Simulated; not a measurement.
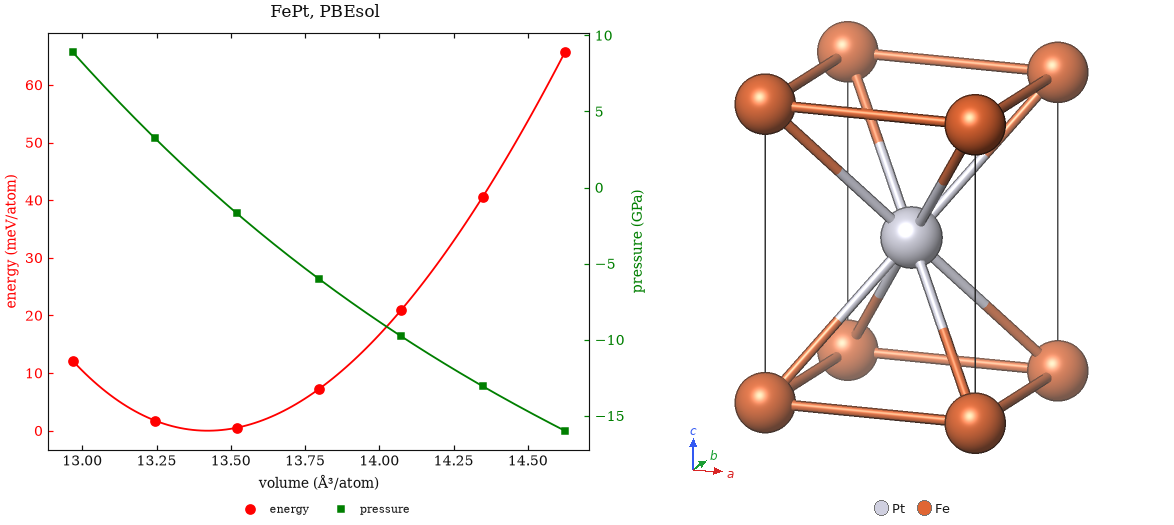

The figure shows the energy and pressure against volume for FePt, space group P4/mmm (No. 123). The conventional cell is drawn beside the plot.

Cell as given: a = 2.724 Å, b = 2.724 Å, c = 3.720 Å, α = 90.00°, β = 90.00°, γ = 90.00°; 2 atoms.

Computed with an electronic-structure code: all-electron LAPW DFT, collinear spins; energies at scaled volumes of the given cell, shape and fractions fixed, counted from the fit's minimum, third-order Birch-Murnaghan fit. Level: PBEsol, collinear spin.

```
         setting                                   value
          k mesh                                 10×10×7
     occupations                             Fermi–Dirac
  smearing width                                 0.05 eV
      potentials  all electron LAPW, scalar relativistic
program settings              basis error eV/atom 0.0005
```

### How stiff is the solid, and where is its volume at rest?

A third-order Birch–Murnaghan fit gives V0 = 13.42 Å³/atom, B0 = 235 GPa and B′ = 5.5.

### What does the pressure do across the range?

It falls from 8.88 GPa at volume 12.97 Å³/atom to −15.98 GPa at 14.62 Å³/atom, and changes sign near 13.43 Å³/atom.

Keep in mind: spin-orbit coupling left out, heavy elements; the atomic fractions, and in a volume scan the shape, are frozen while scaling, which makes layered, chain and framework solids too stiff.

Cost: the PBEsol equation of state behind this (2 atoms in its input) took 9 min (wall time) on 2 threads of Arm Neoverse N1. The host was shared, and the program was a development build.
